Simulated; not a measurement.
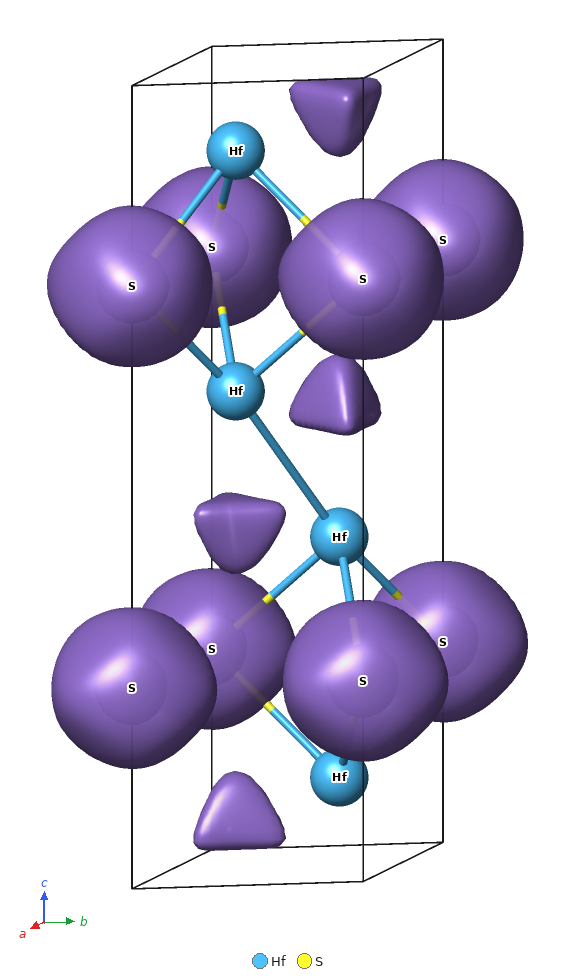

The picture shows: Hf$_{2}$S. Isosurface of the electron localisation function at 0.65 (purple), seen slightly off an axis. Only the valence region is drawn (cores and ρ < 0.01 e/Å³ removed). Sticks mark near contacts.

Space group P6₃/mmc; a cell that goes back to a database of computed crystals (as listed there, or changed since), not necessarily the ambient phase; computed pressure about −3 GPa in this cell.

Theory: Kohn-Sham DFT of a periodic cell, PBEsol, built-in PAW.

**Identify the bonds, lone pairs and shells in this picture.**

The surface consists of two regions wrapped around S (the valence shell of each) and four pockets between the atoms, centred on no nucleus (multi-centre or interstitial), counted in one cell of 6 atoms. Any copies at cell faces, edges or corners count once. Along the contacts the grid gives the following. Hf–S (2.62 Å): the ELF peaks at about 0.85 in the valence shell of S, 0.8 Å from its nucleus, and is about 0.30 at the midpoint; no shared electron pair shows on this line. Hf–Hf (3.05 Å): the ELF is about 0.25 at the midpoint (no localised pair shows between them).

Run time: the run behind this (6 atoms in its input) took 21 s on 2 threads of Arm Neoverse V2, with a peak memory of 0.63 GiB. Launch command: `dft run input.yaml --threads 2 --pin off --max-ram 5632MiB --backend cpu --events-out ev --progress --plain --runs-dir out`. The host was shared with other jobs. The program was a development build.
